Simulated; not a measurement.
**ZnO: single-point calculation**

The run: single-point calculation of ZnO (P6₃mc, 4 atoms in the cell). Method and program: DFT, PBEsol, plane waves, PAW, no spin polarisation.

The structure derives from an entry of the Crystallography Open Database. Some settings of this run were made unusual or wrong on purpose.

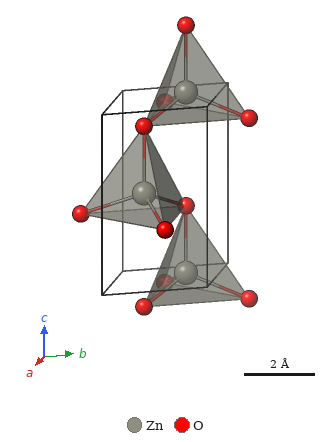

Fig. 1: The input geometry (polyhedral view of the cell of the calculation, seen slightly off an axis; polyhedra are completed across the faces of the cell). An atom can appear more than once, as a periodic image.

Outcome:

| quantity | value |
| --- | --- |
| outcome | converged |
| space group (tolerance 0.01 Å) | P6₃mc (186) |
| electrons treated | 36 |
| free energy | −7684.2440 eV |
| Fermi energy | 7.816 eV |
| gap on the k-point mesh | 0.68 eV |
| pressure | 2.18 GPa |
| largest force (length of the vector) | 0.002 eV/Å |
| hardware | 2 threads of AMD EPYC (Zen 5), 32 GiB of memory available, shared host |
| wall time | 2.2 s (CPU time 4.2 s) |
| peak memory | 0.48 GiB |

Remarks:

A setting was made wrong on purpose: a mesh that breaks the symmetry (`kpoints.mp_grid.grid`). It hardly changed the energy here: the run converged to that of the sound run within 1 meV per atom. The program warns: the k-point mesh lowers the symmetry that the run can use.

The input:
```yaml
crystal:
  lattice:
    - [3.1825784895, 0.0, 0.0]
    - [-1.5912892448, 2.7561938215, 0.0]
    - [0.0, 0.0, 5.2892373672]
  atoms:
    - { symbol: Zn, position: [0.3333333333, 0.6666666667, 0.0053318651] }
    - { symbol: Zn, position: [0.6666666667, 0.3333333333, 0.5053318651] }
    - { symbol: O, position: [0.3333333333, 0.6666666667, 0.3767681349] }
    - { symbol: O, position: [0.6666666667, 0.3333333333, 0.8767681349] }
basis:
  ecutwfc: 420
kpoints:
  mp_grid: { grid: [9, 8, 6] }
hamiltonian:
  xc: pbesol
scf:
  occupations: { method: gaussian, width: 0.02 }
  max_iter: 50
output:
  forces: true
  eigenvalues: true
  stress: true
```

Launch command:
```bash
dft run input.yaml --threads 2 --pin off --max-ram 5120MiB --backend cpu --events-out ev --progress --plain --runs-dir out
```

Output:
```
Warning: crystal.symmetry: narrowed to the stabiliser of the k-point mesh — unitary ops 12 → 2; excluded 10 operations that carry a point of the 9×8×6 mesh (shift [0, 0, 0]) off the mesh (the run samples exactly the mesh kpoints.mp_grid names, as under crystal.symmetry.detect: false, and its converged state has the mesh's symmetry, not the crystal's; ε∞, the Born charges and the force constants of a linear response (`dielectric:` by the response, `phonons.method: dfpt`) are averaged over those of the crystal's operations that the state keeps within a tolerance, where `mesh_tensors`, `unaveraged_element` or `gamma_mean_max_change_ev_ang2` stands beside them; a row that `dielectric.field_direction` solves alone is averaged likewise, with nothing beside; a Γ-centred mesh of equal divisions is mapped onto itself by every operation and keeps the whole group, as does a half-shifted one under kpoints.further_shifts: images)
Engine: dft, x86_64-unknown-linux-gnu
Pseudopotentials: kind: paw
Pseudopotential: Zn, paw, valence charge 12, recommended cutoff 420 eV (normal), Zn.paw
Pseudopotential: O, paw, valence charge 6, recommended cutoff 420 eV (normal), O.paw
Functional definition: PBEsol
  exchange = pbesol_x
  correlation = pbesol_c
Crystal: 4 atoms, lattice volume = 46.396 Å³
Basis set: ecut = 420 eV, 893 PW (Γ), exchange–correlation on 48×48×72 points (8 copies of the dense FFT grid, shifted against one another)
Bands: 22, of which v1, the nominal top of the filled ones, is band 18 counted from 1 (17 counted from 0)
Symmetry: 2 space group operations
k-points: 148 of 432 (time reversal used)
Non-local potential: Zn, projectors of the file, l = 0: 2, l = 1: 2, l = 2: 3, l = 3: 1
Non-local potential: O, projectors of the file, l = 0: 2, l = 1: 2, l = 2: 1
PAW form: soft (Blöchl's): semilocal exchange-correlation on the pseudo side does not see the compensation charge
PAW frozen core: Zn, regenerated for the run's functional, and the local potential with it (the file was generated under x = pbe(κ = 0.804, μ = 0.2195149727645171), c = pbe(β = 0.06672455060314922))
PAW frozen core: O, regenerated for the run's functional, and the local potential with it (the file was generated under x = pbe(κ = 0.804, μ = 0.2195149727645171), c = pbe(β = 0.06672455060314922))
PAW one-centre angular grid: Zn, 590 points (default); XC on 64 Gauss nodes
PAW one-centre angular grid: O, 110 points (default); XC on 64 Gauss nodes
Initial density: superposition of atomic densities (neutral atoms: chi_scale 0, normalization atom), corrected by the library's trained network
Initial wavefunctions: pseudopotential atomic-orbital guess
Functional: x = pbesol(κ = 0.804, μ = 0.12345679012345678), c = pbesol(β = 0.046)
SCF iter   1: F=—  HF=-7684.268201 eV  |F-HF|=—  |Δ(HF+E_count)|=         —  Δρ=1.58e-2  dr2=9.23e-2  ethr=1.77e-3  ⟨swp⟩=6.0  Hψ=14785  notcnv=0
preconditioner: auto → Resta (q_TF=auto, 2.615 Å⁻¹)  ε∞=7.6  [insulator: Δε(μ)=0.542 eV  Ē_g=12.730 eV  σ=0.020 eV  W_gap=1.00  n_scr=22 (ndim 8)  ℏωp=32.7 eV  f_vac=0.028  D(μ)=0.00/eV (n_scr^D=0)  ε∞_Penn≈7.6]
SCF iter   2: F=—  HF=-7684.243977 eV  |F-HF|=—  |Δ(HF+E_count)|=   2.42e-2  Δρ=2.04e-3  dr2=1.03e-3  ethr=2.56e-4  ⟨swp⟩=3.0  Hψ=7681  notcnv=0
SCF iter   3: F=—  HF=-7684.243973 eV  |F-HF|=—  |Δ(HF+E_count)|=   3.51e-6  Δρ=1.20e-3  dr2=5.03e-4  ethr=2.87e-6  ⟨swp⟩=1.0  Hψ=3262  notcnv=0
SCF iter   4: F=—  HF=-7684.243987 eV  |F-HF|=—  |Δ(HF+E_count)|=   1.35e-5  Δρ=4.41e-4  dr2=4.74e-5  ethr=1.40e-6  ⟨swp⟩=3.0  Hψ=6230  notcnv=0
SCF iter   5: F=—  HF=-7684.243993 eV  |F-HF|=—  |Δ(HF+E_count)|=   6.24e-6  Δρ=1.37e-4  dr2=9.72e-6  ethr=1.32e-7  ⟨swp⟩=2.0  Hψ=5624  notcnv=0
SCF iter   6: F=—  HF=-7684.244001 eV  |F-HF|=—  |Δ(HF+E_count)|=   8.13e-6  Δρ=3.36e-5  dr2=6.47e-7  ethr=2.70e-8  ⟨swp⟩=2.0  Hψ=5379  notcnv=0
SCF iter   7: F=-7684.244002 eV  HF=-7684.244002 eV  |F-HF|=3.83e-8  |Δ(HF+E_count)|=   5.74e-7  Δρ=1.09e-5  dr2=6.02e-8  ethr=2.78e-10  ⟨swp⟩=5.1  Hψ=14428  notcnv=0
SCF 1 converged in 7 iterations: F = -7684.244002 eV  dr2 = 6.02e-8
  greatest PAW one-centre occupation: 0.987 electrons in one spin orbital (limit 2), on the Zn atom at site 1 (counted from 0), in its partial waves of l = 2
```

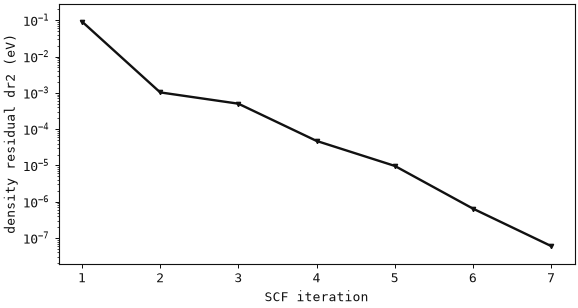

Fig. 2: Convergence of the self-consistent field: density residual dr2 against the SCF iteration. The residual falls at every step.

```
SCF converged after 7 iterations
Free energy (F): -7684.244002 eV
Harris-Foulkes:  -7684.244002 eV  (|F-HF|=3.83e-8)
Internal energy: -7684.244002 eV  (E = F + TS)
E sigma→0 (E₀):  -7684.244002 eV
Fermi energy:    7.815833 eV
--- Per-component energies (eV) ---
  E_band       = 70.206201
  E_kinetic    = 611.617081
  E_local      = -3960.341785  (includes V_loc(G=0)·N_el)
  E_nonlocal   = 1338.071405
  E_hartree    = 1623.777258
  E_xc         = -415.430340
  E_vxc        = -290.082255  (∫ρ·V_xc dr)
  E_paw        = -3894.373526  (= ΣΔE_a)
  E_vpaw       = -876.629868  (= ΣTr[D̂ρ^β])
  E_aug_tail   = 0.004314  (compensation charges beyond the density's cutoff)
  E_ewald      = -2989.233693
  E_core_change = 1.665286  (= ΣΔE_core)
  E_smearing   = -0.000000  (= −TS)
  E_closure    = 0.000000  (closes the sum)
  Σ components = -7684.244002   (vs F -7684.244002, Δ=0.00e0)
--- Forces (eV/Å), atoms counted from 1 ---
  atom   1  Zn    -0.00002671     0.00001762     0.00231210
  atom   2  Zn     0.00002671    -0.00001762     0.00231210
  atom   3  O     -0.00001639     0.00001274    -0.00231726
  atom   4  O      0.00001639    -0.00001274    -0.00231726
  max |Σ_I F_I| component: 1.03e-5 eV/Å
--- Stress (GPa, compression-positive) ---
        3.256498      -0.001500      -0.000000
       -0.001500       3.255772      -0.000000
       -0.000000      -0.000000       0.034106
  P = ⅓ Tr σ = 2.1821 GPa (21.821 kbar)
--- Band table (eV; the first three rows and the last of 148) ---
  k-point 0: bands = ["-10.7761", "-10.0336", "1.4340", "1.5597", "1.6277", "1.6277", "1.8456", "1.8456", "2.8710", "2.8710", "3.0808", "3.0808", "3.3389", "6.6526", "6.6526", "7.3496", "7.4745", "7.4745", "8.1567", "12.8230", "15.3794", "20.6911"]
  k-point 1: bands = ["-10.7294", "-10.0867", "1.3611", "1.5085", "1.6367", "1.6367", "1.8246", "1.8246", "2.8893", "2.8893", "3.0718", "3.0718", "3.6162", "6.7076", "6.7076", "6.7592", "7.4197", "7.4198", "8.8190", "12.5236", "15.6460", "20.1162"]
  k-point 2: bands = ["-10.5998", "-10.2290", "1.2721", "1.3903", "1.6656", "1.6657", "1.7732", "1.7732", "2.9367", "2.9367", "3.0429", "3.0429", "4.2758", "5.9306", "6.8596", "6.8596", "7.2709", "7.2709", "9.8221", "11.7953", "16.3303", "18.6668"]
  k-point 147: bands = ["-9.9448", "-9.9448", "1.2128", "1.2128", "1.9603", "1.9603", "2.1342", "2.1342", "3.0065", "3.0065", "3.1283", "3.1283", "4.0610", "4.0610", "5.6717", "5.6717", "6.0138", "6.0138", "13.1951", "13.1951", "16.2921", "16.2921"]
```
